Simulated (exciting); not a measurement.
## Energy of Tl along an even scaling of the cell

System: Tl (1 atom in the cell).
Method: Kohn-Sham DFT of a periodic cell, PBEsol, all-electron LAPW+lo, shipped species files, no spin polarisation (exciting sodium).

The 7 runs differ only in the geometry, by an even scaling of the cell at fixed fractional positions. The structure derives from a Materials Project entry.

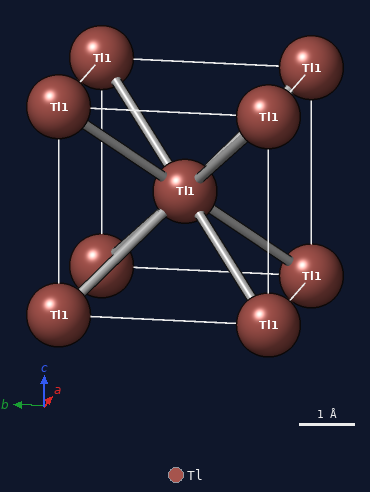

Figure 1. The structure of run 4 (ball-and-stick view of the cell 2 times as large as that of the calculation, set on its symmetry axes, seen at an oblique angle; atoms are numbered from 1 in the order of the input).

### Input of run 4
```
<input>
  <title>Tl</title>
  <structure speciespath="./" tshift="false">
    <crystal scale="1">
      <basevect>-3.696295179005 3.696295179005 3.696295179005</basevect>
      <basevect>3.696295179005 -3.696295179005 3.696295179005</basevect>
      <basevect>3.696295179005 3.696295179005 -3.696295179005</basevect>
    </crystal>
    <species speciesfile="Tl.xml" rmt="2.3">
      <atom coord="0.000000000000 0.000000000000 0.000000000000"/>
    </species>
  </structure>
  <groundstate do="fromscratch" ngridk="10 10 10" rgkmax="9" gmaxvr="14" lmaxapw="10" lmaxmat="10" lmaxvr="8" xctype="GGA_PBE_SOL" stype="Fermi Dirac" swidth="0.00183747" nempty="8" ValenceRelativity="iora*" epsengy="1e-05" epspot="1e-05" maxscl="60" tforce="true" outputlevel="normal"/>
</input>
```

Command:
```bash
OMP_NUM_THREADS=1 exciting_smp
```

Run 5 has the same physical settings and fractional positions; its lattice vectors (Å) are:
```
  -1.968949    1.968949    1.968949
   1.968949   -1.968949    1.968949
   1.968949    1.968949   -1.968949
```

### Results, with one run withheld

```tsv
run	volume per atom (Å³)	free energy per atom, from the lowest run given (meV)
1	28.138	0.93
2	28.737	0.00
3	29.335	2.28
4	29.934	7.44
5	30.533	?
6	31.131	22.36
7	31.730	33.21
```

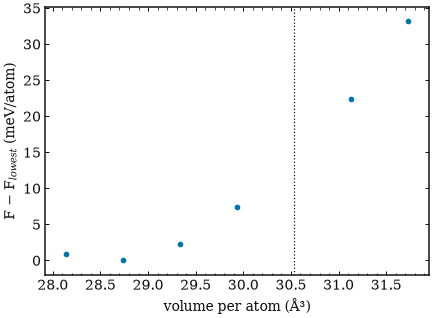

Figure 2. Free energy per atom of the runs given; the dotted line marks run 5.

What should run 5 give?

A cubic polynomial in V^(−2/3) (the Birch–Murnaghan form), fitted to the 6 runs given, misses them by at most 0.37 meV per atom. With x = V^(−2/3) − 0.10406 Å⁻², it reads F = 5.7384 − 3800.1 x + 6.2173e+05 x² + 4.7748e+06 x³ (meV per atom). At run 5 it gives 13.94 meV per atom, and the run itself gives 14.01. The fit has its minimum at 28.565 Å³ per atom, where V d²F/dV² gives 37.9 GPa: the bulk modulus at this level, since symmetry fixes the shape and the positions.

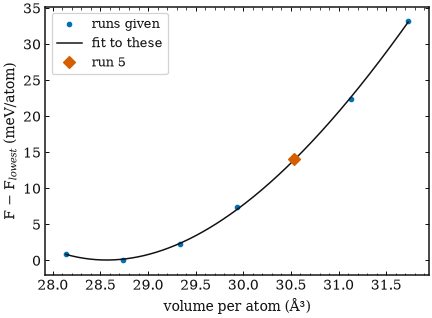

Figure 3. The fit and the withheld run.

### Some lines of the output (run 5)
```
[...]
 Fermi energy                               :         0.22452445
 DOS at Fermi energy (states/Ha/cell)       :         9.08359246
 Absolute change in total energy   (target) :  0.424471E-03  ( 0.100000E-04)
 Total energy                               :    -20283.07781736
 DOS at Fermi energy (states/Ha/cell)       :         9.08360317
 Absolute change in total energy   (target) :  0.106168E-03  ( 0.100000E-04)
 Total energy                               :    -20283.07782321
 DOS at Fermi energy (states/Ha/cell)       :         9.08360019
 Absolute change in total energy   (target) :  0.585418E-05  ( 0.100000E-04)
 Total energy                               :    -20283.07782343
 DOS at Fermi energy (states/Ha/cell)       :         9.08360173
 Absolute change in total energy   (target) :  0.217464E-06  ( 0.100000E-04)
 Total energy                               :    -20283.07782361
 DOS at Fermi energy (states/Ha/cell)       :         9.08360151
```

Notes: Spin–orbit coupling is left out, which matters for Tl.

Wall times: PBEsol equation of state (6 runs), 59 to 71 s each; PBEsol single point, 79 s. They ran on one thread of Intel Xeon at 2.5 GHz (Skylake/Cascade Lake). Each time covers all that its run computed. The hosts were shared, so the times are rough.
